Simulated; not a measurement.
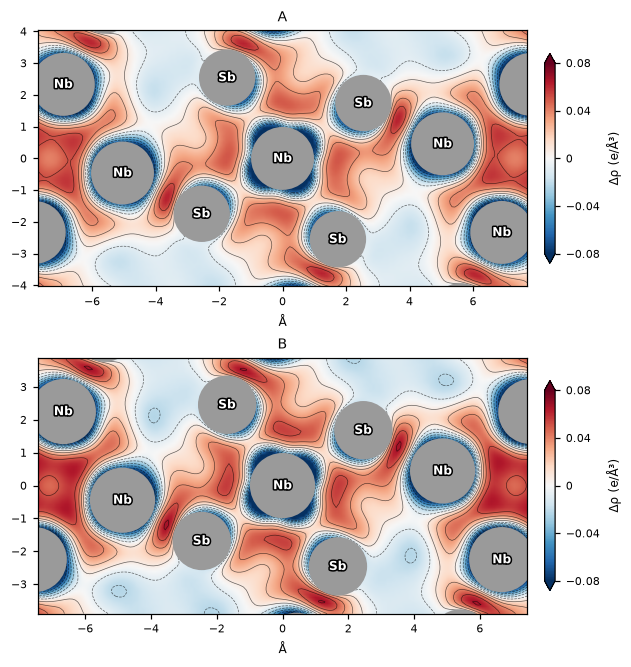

Nb5Sb4: deformation density on the (010) plane of the conventional cell at two volumes, with the same fractional coordinates and one colour scale. Grey discs cover the cores. Panel B has 90 % of the volume of panel A.

Space group C2/m. The cell comes from a database of computed structures, not from a measurement.

These are results of DFT PBE, scalar-relativistic, plane waves, PAW, not measurements.

How do bonds, bonding charge and pressure respond to this change of volume?

From A to B, Nb–Sb goes from 2.81 to 2.71 Å, and Δρ at its midpoint from +0.051 to +0.055 e/Å³.
- The pressure is 0 GPa in A and 18 GPa in B.
- Bader charges in A: Nb +0.37 to +0.61 and Sb −0.70 e; in B: Nb +0.37 to +0.58 and Sb −0.67 e.
- The rearranged charge is 0.32 e an atom in A and 0.31 e in B.
- The scaled cell isn't relaxed: forces reach 1.2 eV/Å.

Run times: 4.3 min (base cell) and 4.7 min (scaled cell), on 2 threads of Arm Neoverse N1, on a shared host.
